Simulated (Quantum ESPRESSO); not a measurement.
## A series of single points on HfO$_{2}$

System: HfO$_{2}$ (12 atoms in the cell).
Method: Kohn-Sham DFT of a periodic cell, PBE, SG15 PBE 1.2, no spin polarisation (Quantum ESPRESSO 7.5).

The 7 runs differ only in the geometry, by an even scaling of the cell at fixed fractional positions. The structure derives from an entry of the Crystallography Open Database.

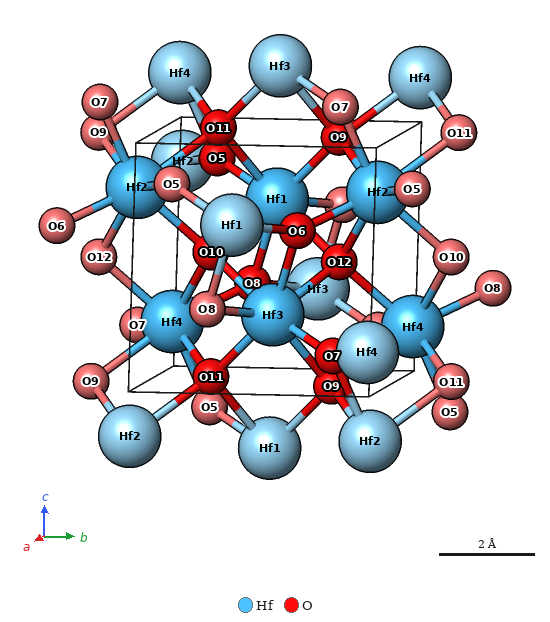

Figure 1. The structure of run 4 (ball-and-stick view of the cell of the calculation, seen slightly off an axis; neighbours outside the cell are drawn fainter; atoms are numbered from 1 in the order of the input).

**Input of run 4**
```
&CONTROL
  calculation = 'scf'
  prefix = 'pwscf'
  outdir = './tmp'
  pseudo_dir = './pseudo'
  tprnfor = .true.
  tstress = .true.
  disk_io = 'nowf'
/
&SYSTEM
  ibrav = 0
  nat = 12
  ntyp = 2
  ecutwfc = 88
  nbnd = 96
  occupations = 'smearing'
  smearing = 'fd'
  degauss = 0.00367493
/
&ELECTRONS
  conv_thr = 2.4d-09
  electron_maxstep = 120
  mixing_beta = 0.5
/
ATOMIC_SPECIES
Hf   178.4900 Hf_ONCV_PBE-1.2.upf
O     15.9990 O_ONCV_PBE-1.2.upf
CELL_PARAMETERS angstrom
   5.1180000000    0.0000000000    0.0000000000
   0.0000000000    5.1857000000    0.0000000000
  -0.8586630598    0.0000000000    5.2138671406
ATOMIC_POSITIONS crystal
Hf     0.2755000000    0.4603000000    0.7080000000
Hf     0.7245000000    0.9603000000    0.7920000000
Hf     0.7245000000    0.5397000000    0.2920000000
Hf     0.2755000000    0.0397000000    0.2080000000
O      0.0742000000    0.1684000000    0.8467000000
O      0.9258000000    0.6684000000    0.6533000000
O      0.9258000000    0.8316000000    0.1533000000
O      0.0742000000    0.3316000000    0.3467000000
O      0.4487000000    0.7419000000    0.9801000000
O      0.5513000000    0.2419000000    0.5199000000
O      0.5513000000    0.2581000000    0.0199000000
O      0.4487000000    0.7581000000    0.4801000000
K_POINTS automatic
3 3 3 0 0 0
```

Command:
```bash
OMP_NUM_THREADS=1 mpirun -n 2 pw.x -nk 2 -in pw.in > pw.out
```

Lattice vectors (Å) and fractional positions of run 4:
```
   5.118000    0.000000    0.000000
   0.000000    5.185700    0.000000
  -0.858663    0.000000    5.213867
Hf  0.275500  0.460300  0.708000
Hf  0.724500  0.960300  0.792000
Hf  0.724500  0.539700  0.292000
Hf  0.275500  0.039700  0.208000
O   0.074200  0.168400  0.846700
O   0.925800  0.668400  0.653300
O   0.925800  0.831600  0.153300
O   0.074200  0.331600  0.346700
O   0.448700  0.741900  0.980100
O   0.551300  0.241900  0.519900
O   0.551300  0.258100  0.019900
O   0.448700  0.758100  0.480100
```

Run 5 differs from it as follows:
```diff
-   5.1180000000    0.0000000000    0.0000000000
-   0.0000000000    5.1857000000    0.0000000000
-  -0.8586630598    0.0000000000    5.2138671406
+   5.1518950275    0.0000000000    0.0000000000
+   0.0000000000    5.2200433850    0.0000000000
+  -0.8643497359    0.0000000000    5.2483970684
```

**Results, with one run withheld**

| run | volume per atom (Å³) | free energy per atom, from the lowest run given (meV) | pressure (GPa) | gap on the mesh (eV) |
| --- | --- | --- | --- | --- |
| 1 | 10.840 | 61.22 | 23.24 | 4.49 |
| 2 | 11.070 | 32.59 | 16.63 | 4.42 |
| 3 | 11.301 | 12.99 | 10.67 | 4.35 |
| 4 | 11.532 | 1.54 | 5.30 | 4.27 |
| 5 | 11.762 | ? | ? | ? |
| 6 | 11.993 | 0.00 | −3.96 | 4.13 |
| 7 | 12.223 | 8.56 | −7.90 | 4.06 |

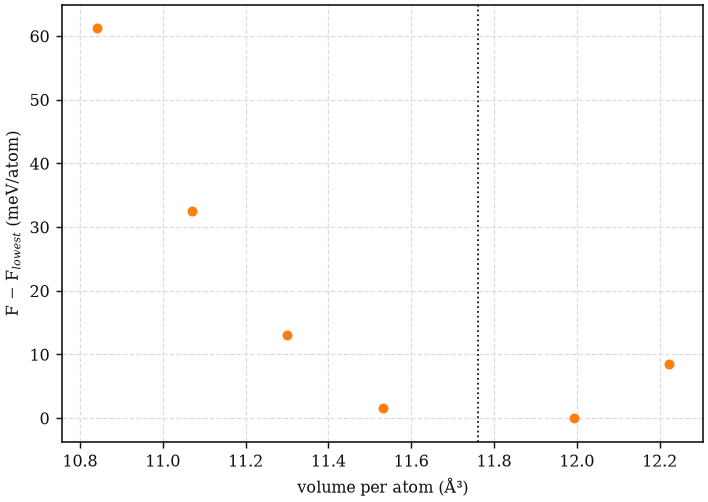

Figure 2. Free energy per atom of the runs given; the dotted line marks run 5.

Estimate the energy of run 5 from the others.

A cubic polynomial in V^(−2/3) (the Birch–Murnaghan form), fitted to the 6 runs given, misses them by at most 0.03 meV per atom. With x = V^(−2/3) − 0.19655 Å⁻², it reads F = 3.593 + 3580.5 x + 5.209e+05 x² + 3.3707e+05 x³ (meV per atom). At run 5 it gives −2.54 meV per atom, and the run itself gives −2.56. The slope of the fit gives a pressure −dF/dV of 0.45 GPa there, and the run prints 0.43 GPa. The fit has its minimum at 11.785 Å³ per atom, where V d²F/dV² gives 233 GPa. Cell shape and fractional positions are held, so this is the stiffness under even scaling; the relaxed bulk modulus wasn't computed. The gap on the mesh goes, without turning, from 4.49 eV in run 1 to 4.06 eV in run 7; run 5 has 4.20 eV. These are gaps of this functional on this mesh, which can miss the band edges; they aren't the measured gap.

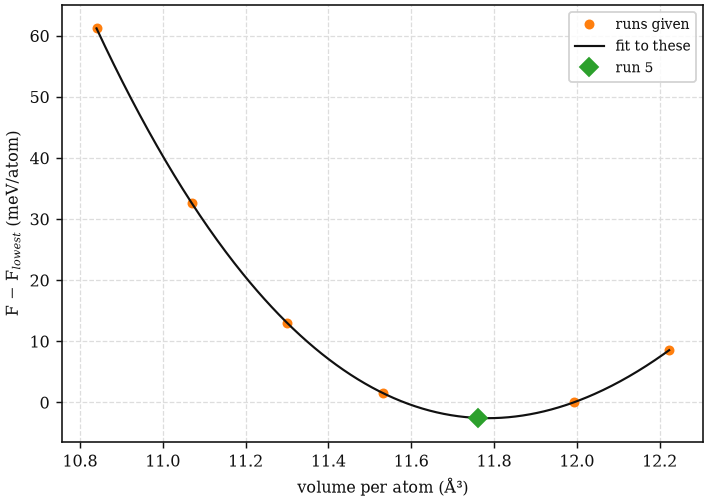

Figure 3. The fit and the withheld run.

**Some lines of the output (run 5)**
```
[...]
     total energy              =   -2047.24910734 Ry
     total energy              =   -2047.24935939 Ry
     total energy              =   -2047.24936064 Ry
     total energy              =   -2047.24936475 Ry
     total energy              =   -2047.24936623 Ry
     total energy              =   -2047.24936580 Ry
     total energy              =   -2047.24936604 Ry
     total energy              =   -2047.24936603 Ry
     total energy              =   -2047.24936605 Ry
     the Fermi energy is    18.1240 ev
!    total energy              =   -2047.24936605 Ry
     The total energy is F=E-TS. E is the sum of the following terms:
     Computing stress (Cartesian axis) and pressure
          total   stress  (Ry/bohr**3)                   (kbar)     P=        4.29
```

Notes: Spin–orbit coupling is left out, which matters for Hf.

Run times: 7 timed runs behind this (PBE single point; inputs of 12 atoms) took 2.5 to 3.2 min of wall time each (median 2.9 min), on 2 MPI ranks of Arm Neoverse V2. The hosts were shared with other jobs, which can slow a run.
